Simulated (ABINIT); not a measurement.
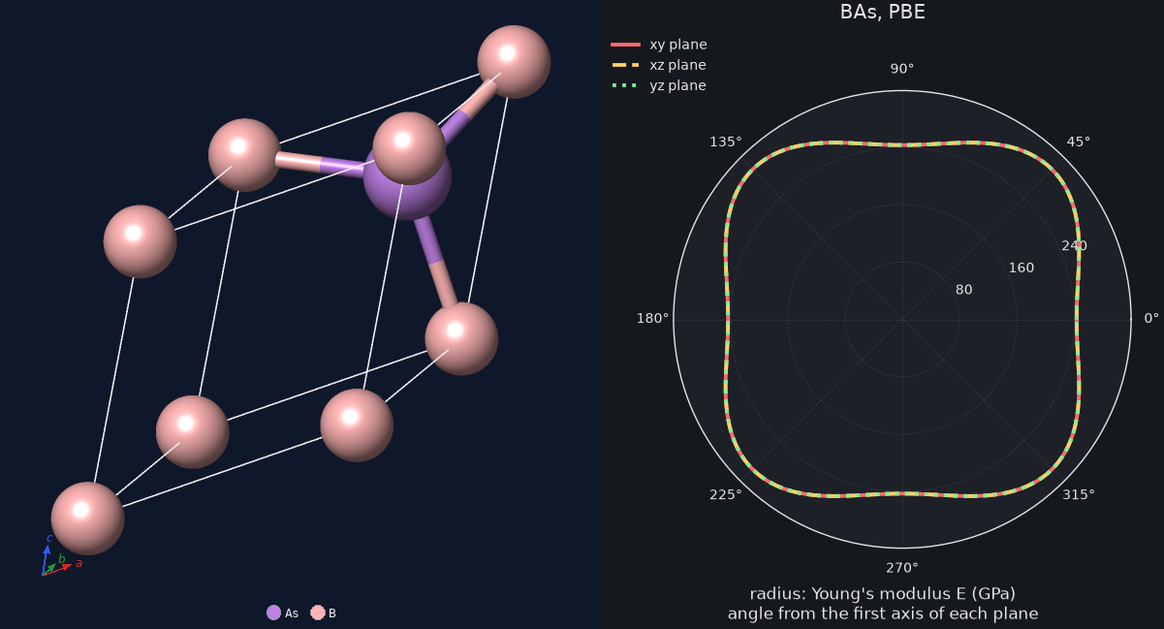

Plotted: Young's modulus as a function of direction in the xy, xz and yz planes for BAs, space group F-43m (No. 216). The cell is drawn beside the plot.

Structure:
```yaml
crystal:
  lattice:
    - [0.00000, 2.40458, 2.40458]
    - [2.40458, 0.00000, 2.40458]
    - [2.40458, 2.40458, 0.00000]
  atoms:
    - { symbol: As, position: [0.75000, 0.75000, 0.75000] }
    - { symbol: B, position: [0.00000, 0.00000, 0.00000] }
```

Computed with ABINIT 10.8.3: plane-wave DFT, no spin polarisation; elastic constants in Voigt order on the axes of the given cell. Level: PBE.

```csv
setting,value
k mesh,6×6×6
occupations,fixed
potentials,PseudoDojo NC SR PBE v0.4.1 standard
wave cutoff,1143 eV
program settings,cutoff over hint 1
```

This calculation gives: bulk modulus 131.2 GPa, shear modulus 125.9 GPa, least Young's modulus over all directions 242.8 GPa and largest 318.1 GPa.

Now As is replaced by P on all its sites, which gives BP in the same structure (cell of 11.76 Å³/atom against 13.90). The second calculation uses wave cutoff 1034.0327 eV. How do these quantities change?

The bulk modulus rises from 131.2 to 161.0 GPa (+23 %), the shear modulus rises from 125.9 to 162.4 GPa (+29 %), the least Young's modulus over all directions rises from 242.8 to 313.3 GPa (+29 %) and the largest rises from 318.1 to 401.7 GPa (+26 %).

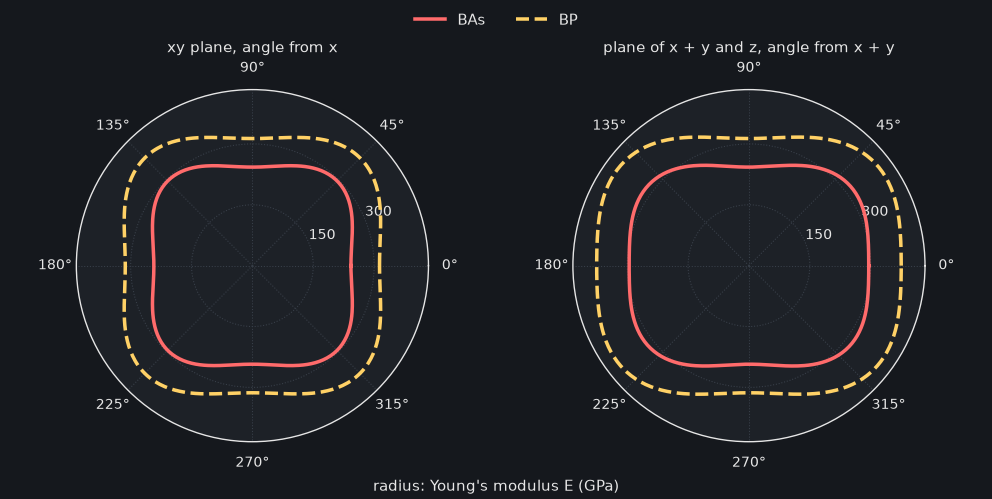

The two results together.

Timing: of two timed runs behind this (PBE elastic-constant; inputs of 2 atoms), the shorter took 9.5 min of wall time and the longer 11 min, on 1 to 4 threads or MPI ranks of Arm Neoverse V1 or Intel Xeon at 2.7 GHz. The hosts were shared with other jobs.
